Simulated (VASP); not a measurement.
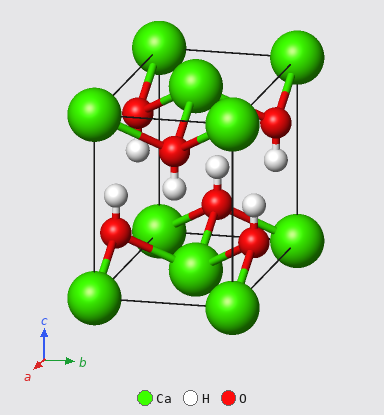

An orthographic ball-and-stick view of the structure, slightly off an axis. One conventional unit cell is outlined, and atoms on its boundary appear in each equivalent place.

Connected in the drawing: Ca–O up to 2.99 Å, H–O up to 1.27 Å (cut-off distances).

### What is the chemical formula?

CaH₂O₂. The cell holds 2 Ca, 4 H, 4 O, counting shared atoms by their share.

### To which atoms is each H bonded?

One O.

### Does the bonding give isolated units, chains, sheets or a framework?

The contacts within bonding distance build CaH2O2 layers parallel to (001).

It derives from a structure based on an entry of the Crystallography Open Database. The cell was then strained or its atoms displaced on purpose. An electronic-structure calculation with VASP was run on it.

Cost: the PBE single point behind this (5 atoms in its input) took 3.2 min (wall time) on one MPI rank of Intel Xeon Platinum 8488C. The command was `mpirun -np 1 vasp_std`. The host was shared with other jobs, which can slow a run.
